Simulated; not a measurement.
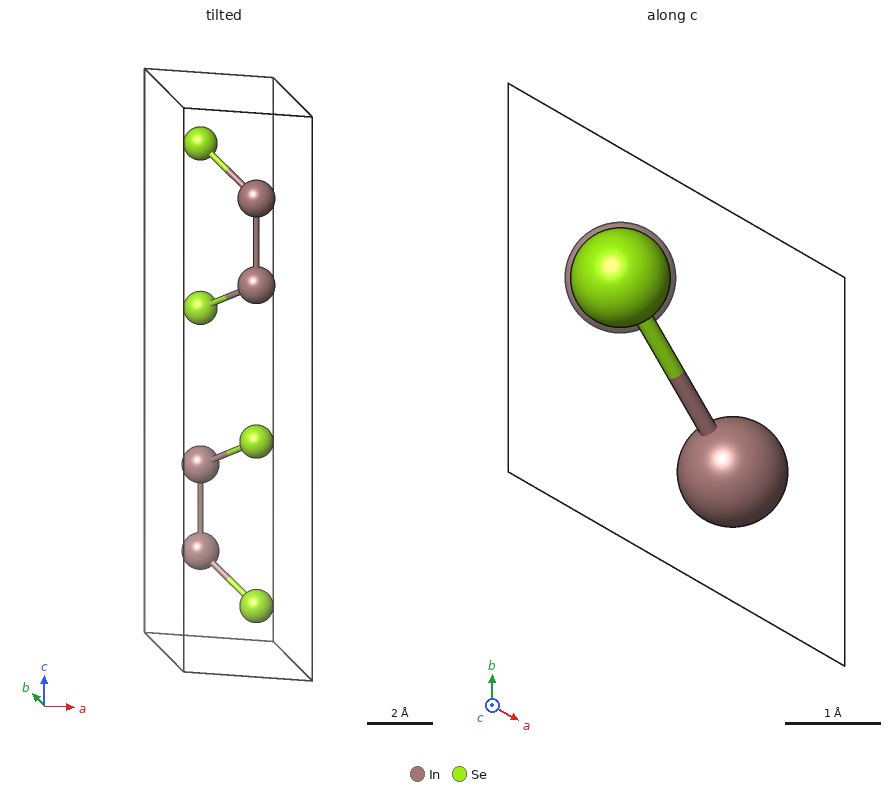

Drawn in the ball-and-stick manner and seen slightly off an axis and along the c axis. The conventional unit cell is outlined; an atom on or near a face, edge or corner is repeated at each equivalent position. Cell: a = 4.09 Å, b = 4.09 Å, c = 18.40 Å, α = 90.00°, β = 90.00°, γ = 120.00°.

The initial geometry was a structure as deposited in the Crystallography Open Database. Earlier steps of the study, as a rule a relaxation of our own, may have changed the cell and positions, so they can lie some per cent off the listed ones. It was the input of a calculation with the program.

Question: What structure is drawn here?

Answer: The solid is InSe. The structure has P6_3/mmc (No. 194) symmetry and a primitive hexagonal lattice. In the cell are 4 In, 4 Se, which makes 4 formula units. Each In atom has three Se and one In in a distorted tetrahedral arrangement (about 2.7 Å to Se, 2.8 Å to In) around it. The Se atoms are each bonded to three In in a trigonal pyramidal arrangement at about 2.7 Å. The bonds build InSe layers parallel to (001).

Method used: DFT PBE, scalar-relativistic, plane waves, PAW. It ran with plane-wave cutoff 420 eV, a 12×12×2 k-point grid, Gaussian smearing of 0.02 eV, no spin polarisation.

Question: How large a gap does the method give, if there is one?

Answer: A semiconductor at this level, with a gap of 0.70 eV, direct.

Question: How are the electrons shared out in a Bader analysis?

Answer: In +0.70 e; Se -0.70 e.

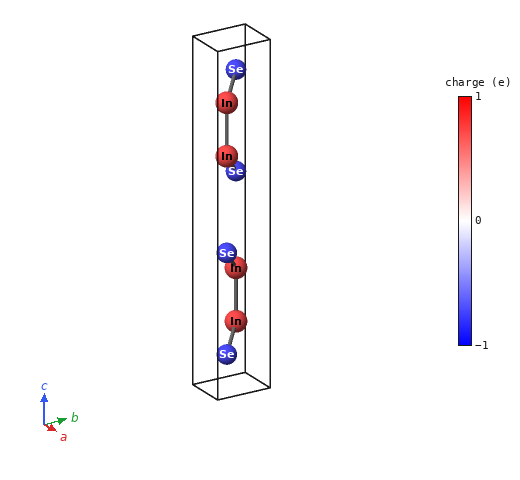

The atoms coloured by those charges. The run's cell of 8 atoms is drawn.

Question: Can this geometry be taken as optimised?

Answer: Yes. All forces vanish to within 0.01 eV/Å. The pressure is 0.0 GPa, close to zero.

Run time: the PBE single point behind this (8 atoms in its input) needed 1.8 min of wall time on 2 threads of Arm Neoverse V2, with a peak memory of 1.6 GiB. The command was `dft run input.yaml --threads 2 --pin off --max-ram 5120MiB --backend cpu --events-out ev --progress --plain --runs-dir out`. The host was shared, and the program was a development build.
